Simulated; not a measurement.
Run report: Ti36O17, single-point calculation (part 3 of 3)

The same run, continued: Ti36O17 (defect cell, 53 atoms in the cell); DFT PBE, scalar-relativistic, plane waves, PAW, spin-polarised; cutoff 420 eV, 3×3×1 k-mesh, Gaussian smearing of 0.05 eV, collinear spins. The structure derives from an entry of the Crystallography Open Database.

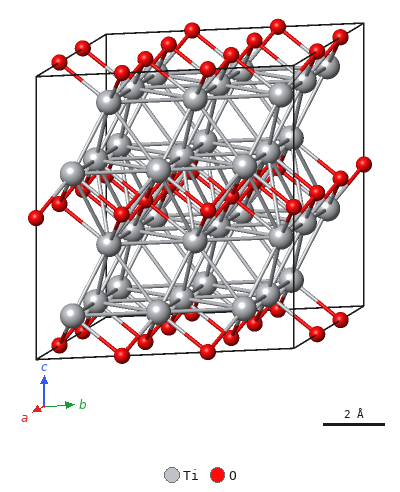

Fig. 1: The input geometry (ball-and-stick view of the cell of the calculation, seen slightly off an axis). An atom can appear more than once, as a periodic image.

### Key numbers

```json
{"quantity": "outcome", "value": "converged"}
{"quantity": "electrons treated", "value": "534"}
{"quantity": "free energy", "value": "−99683.7230 eV"}
{"quantity": "Fermi energy", "value": "15.806 eV"}
{"quantity": "gap on the k-point mesh", "value": "none (metallic)"}
{"quantity": "net moment of the cell", "value": "0.00 μB"}
{"quantity": "integrated absolute moment", "value": "0.00 μB"}
{"quantity": "largest force (length of the vector)", "value": "0.005 eV/Å"}
{"quantity": "hardware", "value": "8 threads of Arm Neoverse V1, 24 GiB of memory available, shared host"}
{"quantity": "wall time", "value": "4 min (CPU time 32 min)"}
{"quantity": "peak memory", "value": "7.4 GiB"}
```

Warnings of the run: starting moments were lost or changed. The k-point mesh may be coarse for a cell of this size, so the results may not be converged.
